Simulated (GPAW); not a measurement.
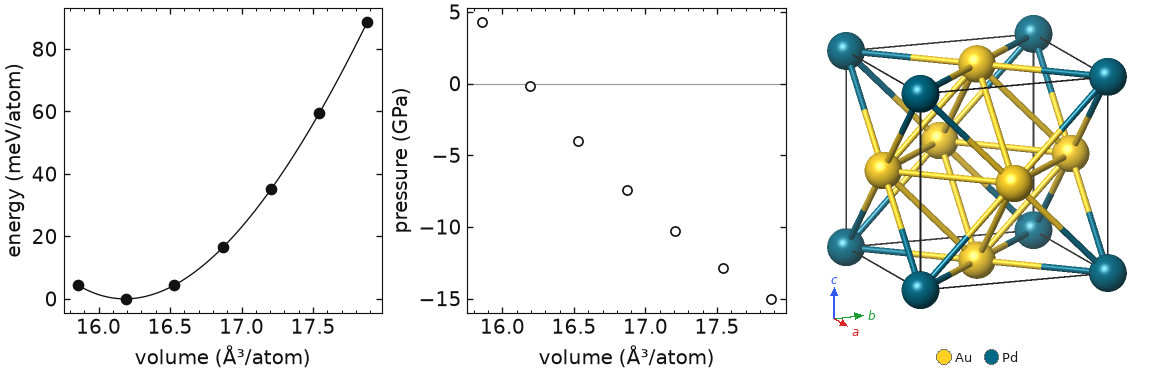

The figure shows the energy and pressure against volume for PdAu₃, space group Pm-3m (No. 221). The conventional cell is drawn beside the plot.

Structure:
```xyz
4
Lattice="4.0711 0.0000 0.0000 0.0000 4.0711 0.0000 0.0000 0.0000 4.0711" Properties=species:S:1:pos:R:3 pbc="T T T"
Au    2.0355    2.0355    0.0000
Au    2.0355    0.0000    2.0355
Au    0.0000    2.0355    2.0355
Pd    0.0000    0.0000    0.0000
```

Calculation (GPAW 26.7.0): PAW DFT in plane waves, on a grid or in atomic orbitals, no spin polarisation; energies at scaled volumes of the given cell, shape and fractions fixed, counted from the fit's minimum, third-order Birch-Murnaghan fit. Level: LDA.

| setting | value |
| --- | --- |
| k mesh | 7×7×7 |
| occupations | Fermi–Dirac |
| smearing width | 0.05 eV |
| potentials | GPAW PAW data sets (gpaw data 1.2.1) |
| wave cutoff | 600 eV |
| program settings | basis pw |

### How stiff is the solid, and where is its volume at rest?

A third-order Birch–Murnaghan fit gives V0 = 16.18 Å³/atom, B0 = 200 GPa and B′ = 5.8.

### How does the pressure vary with volume?

It falls from 4.31 GPa at volume 15.86 Å³/atom to −15.02 GPa at 17.88 Å³/atom, and changes sign near 16.18 Å³/atom.

Limits of the calculation: spin-orbit coupling left out, heavy elements.

Timing: the LDA equation of state behind this (4 atoms in its input) took 3.8 min of wall time on one thread of Arm Neoverse V2. The host was shared with other jobs, which can slow a run.
